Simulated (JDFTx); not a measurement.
**Geometry relaxation of Nb (part 1 of 2)**

- system: Nb (Im-3m, 1 atom in the cell)
- method: Kohn-Sham DFT of a periodic cell, PBE, SPMS-PBE-1.0, no spin polarisation (JDFTx 1.7.0 (patched build))

The structure derives from an entry of the Crystallography Open Database.

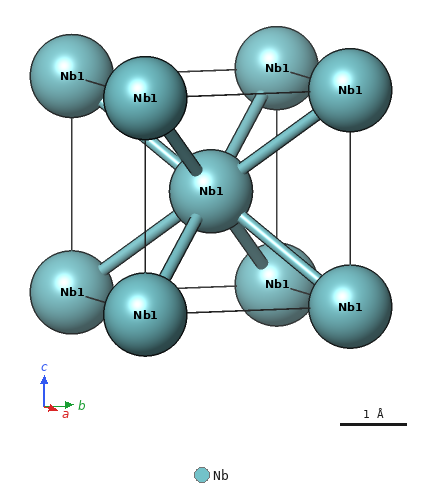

**Figure 1.** The starting structure (ball-and-stick view of the cell 2 times as large as that of the calculation, set on its symmetry axes, seen slightly off an axis; atoms are numbered from 1 in the order of the input). Near neighbours in the crystal (not all of them lie inside the picture): Nb has 8 Nb at 2.88 Å.

Summary:

```tsv
quantity	value
outcome	converged
space group (tolerance 0.01 Å)	Im-3m (229)
electrons treated	13
free energy	−1568.3499 eV
Fermi energy	17.631 eV
gap on the k-point mesh	none (metallic)
pressure	0.00 GPa
final volume	18.23 Å³
largest force (length of the vector) at the end	under 0.001 eV/Å
final cell	a = 2.872 Å, b = 2.872 Å, c = 2.872 Å, α = 109.47°, β = 109.47°, γ = 109.47°
hardware	1 thread of AMD EPYC (Zen 3), 200 GiB of memory available, shared host
```

The input:
```
lattice \
   -3.1444097851     3.1444097851     3.1444097851 \
    3.1444097851    -3.1444097851     3.1444097851 \
    3.1444097851     3.1444097851    -3.1444097851
coords-type Cartesian
ion Nb     0.0000000000     0.0000000000     0.0000000000 1

ion-species pseudo/Nb.upf
elec-cutoff 40
elec-ex-corr gga-PBE
kpoint-folding 11 11 11
elec-smearing Fermi 0.0018374661
elec-n-bands 12
electronic-SCF nIterations 100 energyDiffThreshold 1e-09
electronic-minimize nIterations 30 energyDiffThreshold 1e-7
forces-output-coords Cartesian
lattice-minimize nIterations 40 energyDiffThreshold 1e-6

dump-name run.$VAR
dump End Ecomponents EigStats BandEigs Kpoints Forces Stress
```

Launched with:
```bash
jdftx -c 1 -i Nb.in -o Nb.out
```

The program's output:
```
*************** JDFTx 1.7.0 (patched build) ***************

Input parsed successfully to the following command list (including defaults):

basis kpoint-dependent
coords-type Cartesian
core-overlap-check vector
coulomb-interaction Periodic
davidson-band-ratio 1.1
dump End Forces BandEigs EigStats Ecomponents Stress Kpoints
dump-name run.$VAR
elec-cutoff 40
elec-eigen-algo Davidson
elec-ex-corr gga-PBE
elec-n-bands 12 1
elec-smearing Fermi 0.00183747
electronic-minimize  \
	dirUpdateScheme      FletcherReeves \
	linminMethod         DirUpdateRecommended \
	nIterations          30 \
	history              15 \
	knormThreshold       0 \
	maxThreshold         no \
	energyDiffThreshold  1e-07 \
	nEnergyDiff          2 \
	convergeAll          no \
	alphaTstart          1 \
	alphaTmin            1e-10 \
	updateTestStepSize   yes \
	alphaTreduceFactor   0.1 \
	alphaTincreaseFactor 3 \
	nAlphaAdjustMax      3 \
	wolfeEnergy          0.0001 \
	wolfeGradient        0.9 \
	abortOnFailedStep    no \
	fdTest               no
electronic-scf  \
	nIterations	100 \
	energyDiffThreshold	1e-09 \
	residualThreshold	1e-07 \
	mixFraction	0.5 \
	qMetric	0.8 \
	history	10 \
	nEigSteps	2 \
	eigDiffThreshold	1e-08 \
	mixedVariable	Density \
	qKerker	0.8 \
	qKappa	-1 \
	verbose	no \
	mixFractionMag	1.5
exchange-regularization WignerSeitzTruncated
fluid None
fluid-ex-corr lda-TF lda-PZ
fluid-gummel-loop 10 1.000000e-05
fluid-minimize  \
	dirUpdateScheme      PolakRibiere \
	linminMethod         DirUpdateRecommended \
	nIterations          100 \
	history              15 \
	knormThreshold       0 \
	maxThreshold         no \
	energyDiffThreshold  0 \
	nEnergyDiff          2 \
	convergeAll          no \
	alphaTstart          1 \
	alphaTmin            1e-10 \
	updateTestStepSize   yes \
	alphaTreduceFactor   0.1 \
	alphaTincreaseFactor 3 \
	nAlphaAdjustMax      3 \
	wolfeEnergy          0.0001 \
	wolfeGradient        0.9 \
	abortOnFailedStep    no \
	fdTest               no
fluid-solvent H2O 55.338 ScalarEOS \
	epsBulk 78.4 \
	pMol 0.92466 \
	epsInf 1.77 \
	Pvap 1.06736e-10 \
	sigmaBulk 4.62e-05 \
	Rvdw 2.61727 \
	Res 1.42 \
	tauNuc 343133 \
	poleEl 15 7 1
forces-output-coords Cartesian
ion Nb   0.000000000000000   0.000000000000000   0.000000000000000 1
ion-species pseudo/Nb.upf
ion-width 0
ionic-minimize  \
	dirUpdateScheme      L-BFGS \
	linminMethod         DirUpdateRecommended \
	nIterations          0 \
	history              15 \
	knormThreshold       0.0001 \
	maxThreshold         no \
	energyDiffThreshold  1e-06 \
	nEnergyDiff          2 \
	convergeAll          no \
	alphaTstart          1 \
	alphaTmin            1e-10 \
	updateTestStepSize   yes \
	alphaTreduceFactor   0.1 \
	alphaTincreaseFactor 3 \
	nAlphaAdjustMax      3 \
	wolfeEnergy          0.0001 \
	wolfeGradient        0.9 \
	abortOnFailedStep    no \
	fdTest               no
kpoint   0.000000000000   0.000000000000   0.000000000000  1.00000000000000
kpoint-folding 11 11 11
latt-move-scale 1 1 1
latt-scale 1 1 1
lattice  \
	  -3.144409785100000    3.144409785100000    3.144409785100000  \
	   3.144409785100000   -3.144409785100000    3.144409785100000  \
	   3.144409785100000    3.144409785100000   -3.144409785100000
lattice-minimize  \
	dirUpdateScheme      L-BFGS \
	linminMethod         DirUpdateRecommended \
	nIterations          40 \
	history              15 \
	knormThreshold       0 \
	maxThreshold         no \
	energyDiffThreshold  1e-06 \
	nEnergyDiff          2 \
	convergeAll          no \
	alphaTstart          1 \
	alphaTmin            1e-10 \
	updateTestStepSize   yes \
	alphaTreduceFactor   0.1 \
	alphaTincreaseFactor 3 \
	nAlphaAdjustMax      3 \
	wolfeEnergy          0.0001 \
	wolfeGradient        0.9 \
	abortOnFailedStep    no \
	fdTest               no
lcao-params -1 1e-06 0.00183747
pcm-variant GLSSA13
perturb-minimize  \
	nIterations            0 \
	algorithm              MINRES \
	residualTol            0.0001 \
	residualDiffThreshold  0.0001 \
	CGBypass               no \
	recomputeResidual      no
spintype no-spin
subspace-rotation-factor 1 yes
symmetries automatic
symmetry-threshold 0.0001

---------- Setting up symmetries ----------

Found 48 point-group symmetries of the bravais lattice
Found 48 space-group symmetries with basis
Applied RMS atom displacement 0 bohrs to make symmetries exact.

---------- Initializing the Grid ----------
R =
[     -3.14441      3.14441      3.14441  ]
[      3.14441     -3.14441      3.14441  ]
[      3.14441      3.14441     -3.14441  ]
unit cell volume = 124.359
G =
[ -6.11914e-18   0.999104   0.999104  ]
[   0.999104 -6.11914e-18   0.999104  ]
[   0.999104   0.999104 -6.11914e-18  ]
Minimum fftbox size, Smin = [  32  32  32  ]
Chosen fftbox size, S = [  32  32  32  ]

---------- Exchange Correlation functional ----------
Initalized PBE GGA exchange.
Initalized PBE GGA correlation.

---------- Setting up pseudopotentials ----------
Width of ionic core gaussian charges (only for fluid interactions / plotting) set to 0

Reading pseudopotential file 'pseudo/Nb.upf':
  'Nb' pseudopotential, 'PBE' functional
  Generated using ONCVPSP code by D. R. Hamann
  13 valence electrons, 4 orbitals, 6 projectors, 1001 radial grid points, with lMax = 2
    4S    l: 0   occupation:  2.0   eigenvalue: -2.145937
    4P    l: 1   occupation:  6.0   eigenvalue: -1.268628
    4D    l: 2   occupation:  4.0   eigenvalue: -0.111731
    5S    l: 0   occupation:  1.0   eigenvalue: -0.146340
  Core radius for overlap checks: 1.64 bohrs.

Initialized 1 species with 1 total atoms.

Folded 1 k-points by 11x11x11 to 1331 k-points.

---------- Setting up k-points, bands, fillings ----------
Reduced to 56 k-points under symmetry.
Computing the number of bands and number of electrons
Calculating initial fillings.
nElectrons:  13.000000   nBands: 12   nStates: 56

----- Setting up reduced wavefunction bases (one per k-point) -----
average nbasis = 1502.391 , ideal nbasis = 1502.662

---------- Setting up ewald sum ----------
Optimum gaussian width for ewald sums = 1.963302 bohr.
Real space sum over 2197 unit cells with max indices [  6  6  6  ]
Reciprocal space sum over 2197 terms with max indices [  6  6  6  ]

---------- Allocating electronic variables ----------
Initializing wave functions:  linear combination of atomic orbitals
Note: number of bands (12) exceeds available atomic orbitals (10)
Nb pseudo-atom occupations:   s ( 2 2 )  p ( 6 )  d ( 3 )
	FillingsUpdate:  mu: +0.650426531  nElectrons: 13.000000
LCAOMinimize: Iter:   0  F: -57.6188921157846679  |grad|_K:  2.976e-04  alpha:  1.000e+00
	FillingsUpdate:  mu: +0.648524388  nElectrons: 13.000000
LCAOMinimize: Iter:   1  F: -57.6191520399965285  |grad|_K:  3.465e-06  alpha:  7.298e-01  linmin: -1.137e-02  cgtest:  9.741e-02
LCAOMinimize: Encountered beta<0, resetting CG.
	FillingsUpdate:  mu: +0.648521089  nElectrons: 13.000000
LCAOMinimize: Iter:   2  F: -57.6191520879869685  |grad|_K:  8.475e-08  alpha:  9.910e-01  linmin: -1.021e-03  cgtest:  1.049e-02
	FillingsUpdate:  mu: +0.648521574  nElectrons: 13.000000
LCAOMinimize: Iter:   3  F: -57.6191520880088248  |grad|_K:  1.203e-08  alpha:  8.258e-01  linmin:  3.286e-02  cgtest: -1.093e-01
LCAOMinimize: Converged (|Delta F|<1.000000e-06 for 2 iters).

--------- Lattice Minimization ---------

-------- Electronic minimization -----------
Will mix electronic density at each iteration.
	FillingsUpdate:  mu: +0.648521574  nElectrons: 13.000000
	FillingsUpdate:  mu: +0.643170182  nElectrons: 13.000000
SCF: Cycle:  0   F: -57.635488797546607   dF: -1.634e-02   |Residual|: 2.285e-02   |deigs|: 1.128e-01
	FillingsUpdate:  mu: +0.641231876  nElectrons: 13.000000
SCF: Cycle:  1   F: -57.635729517026064   dF: -2.407e-04   |Residual|: 1.160e-02   |deigs|: 5.655e-03
	FillingsUpdate:  mu: +0.639802761  nElectrons: 13.000000
SCF: Cycle:  2   F: -57.635754460206009   dF: -2.494e-05   |Residual|: 1.861e-03   |deigs|: 2.186e-03
	FillingsUpdate:  mu: +0.640012498  nElectrons: 13.000000
SCF: Cycle:  3   F: -57.635755616652695   dF: -1.156e-06   |Residual|: 4.146e-04   |deigs|: 4.466e-04
	FillingsUpdate:  mu: +0.639938192  nElectrons: 13.000000
SCF: Cycle:  4   F: -57.635755798901819   dF: -1.822e-07   |Residual|: 1.656e-04   |deigs|: 1.469e-04
	FillingsUpdate:  mu: +0.639932350  nElectrons: 13.000000
SCF: Cycle:  5   F: -57.635755806301184   dF: -7.399e-09   |Residual|: 4.450e-05   |deigs|: 5.249e-05
	FillingsUpdate:  mu: +0.639942476  nElectrons: 13.000000
SCF: Cycle:  6   F: -57.635755807975407   dF: -1.674e-09   |Residual|: 3.747e-05   |deigs|: 4.792e-05
	FillingsUpdate:  mu: +0.639939759  nElectrons: 13.000000
SCF: Cycle:  7   F: -57.635755808986026   dF: -1.011e-09   |Residual|: 1.340e-05   |deigs|: 4.572e-05
	FillingsUpdate:  mu: +0.639938421  nElectrons: 13.000000
SCF: Cycle:  8   F: -57.635755809201520   dF: -2.155e-10   |Residual|: 3.235e-06   |deigs|: 3.482e-05
	FillingsUpdate:  mu: +0.639938432  nElectrons: 13.000000
SCF: Cycle:  9   F: -57.635755809224243   dF: -2.272e-11   |Residual|: 3.195e-06   |deigs|: 3.227e-05
SCF: Converged (|Delta E|<1.000000e-09 for 2 iters).

Setting wave functions to eigenvectors of Hamiltonian
# Lattice vectors:
R =
[     -3.14441      3.14441      3.14441  ]
[      3.14441     -3.14441      3.14441  ]
[      3.14441      3.14441     -3.14441  ]
unit cell volume = 124.359

# Strain tensor in Cartesian coordinates:
[            0            0            0  ]
[            0            0            0  ]
[            0            0            0  ]

# Stress tensor in Cartesian coordinates [Eh/a0^3]:
[  6.13431e-05            0            0  ]
[            0  6.13431e-05            0  ]
[            0            0  6.13431e-05  ]

# Ionic positions in cartesian coordinates:
ion Nb   0.000000000000000   0.000000000000000   0.000000000000000 1

# Forces in Cartesian coordinates:
force Nb  -0.000000000000000  -0.000000000000000  -0.000000000000000 1

# Energy components:
   Eewald =      -48.8987198711600541
       EH =        7.7192228870068842
     Eloc =      -32.0990950444700331
      Enl =        6.1597134918210088
      Exc =      -13.2211282915092525
 Exc_core =        4.9309354117543363
       KE =       17.7738557520641010
-------------------------------------
     Etot =      -57.6352156644929963
       TS =        0.0005401447312463
-------------------------------------
        F =      -57.6357558092242428

LatticeMinimize: Iter:   0  F: -57.635755809224243  |grad|_K:  2.647e-03

#--- Lowdin population analysis ---
# oxidation-state Nb +0.042

-------- Electronic minimization -----------
Will mix electronic density at each iteration.
	FillingsUpdate:  mu: +0.639938432  nElectrons: 13.000000
	FillingsUpdate:  mu: +0.640618227  nElectrons: 13.000000
SCF: Cycle:  0   F: -57.635762509448689   dF: -7.358e-07   |Residual|: 7.834e-05   |deigs|: 2.630e-05
	FillingsUpdate:  mu: +0.640618179  nElectrons: 13.000000
SCF: Cycle:  1   F: -57.635762520773511   dF: -1.132e-08   |Residual|: 5.232e-05   |deigs|: 1.457e-04
	FillingsUpdate:  mu: +0.640616836  nElectrons: 13.000000
SCF: Cycle:  2   F: -57.635762521781089   dF: -1.008e-09   |Residual|: 2.796e-05   |deigs|: 5.131e-05
	FillingsUpdate:  mu: +0.640617691  nElectrons: 13.000000
SCF: Cycle:  3   F: -57.635762522099967   dF: -3.189e-10   |Residual|: 1.017e-05   |deigs|: 1.384e-05
	FillingsUpdate:  mu: +0.640618394  nElectrons: 13.000000
SCF: Cycle:  4   F: -57.635762522170211   dF: -7.024e-11   |Residual|: 9.601e-07   |deigs|: 7.644e-06
SCF: Converged (|Delta E|<1.000000e-09 for 2 iters).

Setting wave functions to eigenvectors of Hamiltonian
LatticeMinimize: 	Wolfe criterion not satisfied: alpha: 1  (E-E0)/|gdotd0|: -0.957981  gdotd/gdotd0: 0.91503 (taking cubic step)
```
